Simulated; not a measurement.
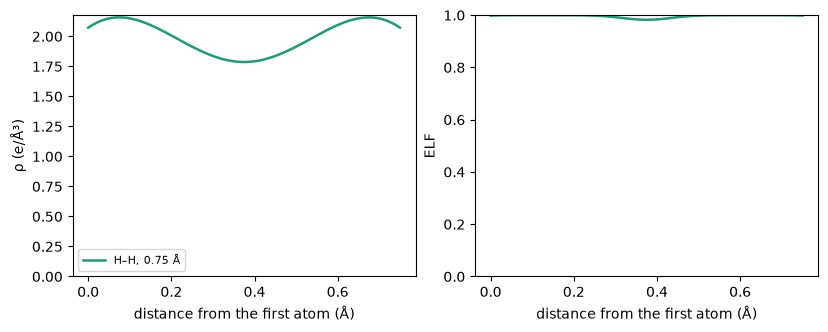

The picture shows: H. Valence pseudo-density and electron localisation function along straight lines between neighbouring atoms. Thin, pale parts lie inside the atomic spheres.

Space group Cmcm; a cell that goes back to a database of computed crystals (as listed there, or changed since), not necessarily the ambient phase.

These are results of an electronic-structure code, DFT PBE, scalar-relativistic, plane waves, PAW, not measurements.

The density is the valence pseudo-density of a PAW calculation; it isn't the true density close to the nuclei.

```xyz
4
Lattice="1.6485 -2.7317 0.0000 1.6485 2.7317 0.0000 0.0000 0.0000 6.3138" Properties=species:S:1:pos:R:3 pbc="T T T"
H     1.6485   -0.3749    6.3101
H     1.6485    0.3749    0.0037
H     1.6485    0.3749    3.1532
H     1.6485   -0.3749    3.1605
```

What can be read from the curves?

H–H (0.75 Å): ρ at the midpoint is about 1.8 e/Å³; the ELF is about 1 at the midpoint.

The PBE relaxation behind this (4 atoms in its input) needed 5 s (wall time) on one thread (processor not recorded). The command was `dft run input.yaml --threads 1 --pin off --max-ram 2560MiB --backend cpu --events-out ev --progress --plain --runs-dir out`. The program was a development build.
